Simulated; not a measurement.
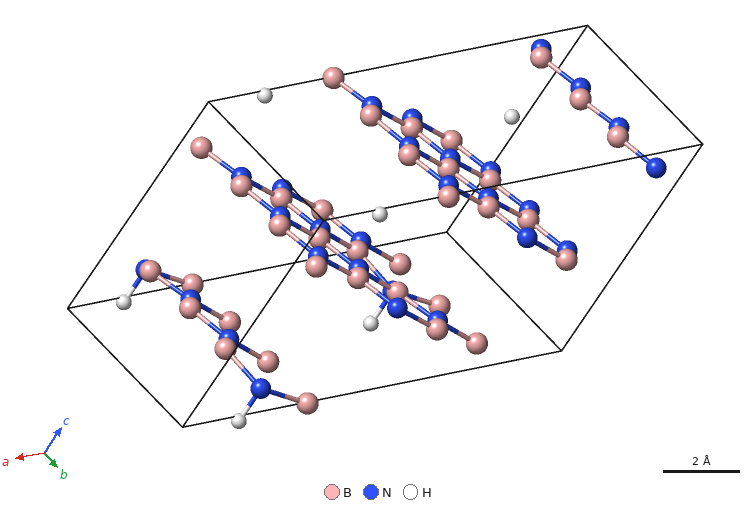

Ball-and-stick drawing of the structure, looking from a general direction. The conventional unit cell is outlined; an atom on or near a face, edge or corner is repeated at each equivalent position. Cell: a = 10.949 Å, b = 7.523 Å, c = 6.679 Å, α = 90.00°, β = 127.59°, γ = 90.00°.

Notes on the structure:

The material is B₁₂HN₁₂. The symmetry is that of Cm (No. 8), on a base-centred monoclinic lattice. Counting shared atoms by their share gives 24 B, 2 H, 24 N, or 50 atoms. B is linked to three N in a distorted trigonal planar arrangement at about 1.4 to 1.5 Å. The neighbours of H is one N at about 1.0 Å. By contacts within bonding range, the coordination numbers are N 3 to 4 (mean 3.1). The contacts within bonding distance build B12HN12 layers parallel to (10-1).

The structure was taken from a structure listed in the Materials Project, repeated into a supercell with a point defect put in. The atoms were relaxed in a fixed cell with DFT PBE+D3(BJ), scalar-relativistic, plane waves, PAW.

Time and hardware: the PBE+D3(BJ) relaxation behind this (25 atoms in its input) took 33 s on 4 threads of Intel Xeon Platinum 8375C (Ice Lake), with a peak memory of 0.66 GiB. The host was shared, so the time is rough. The program was a development build.
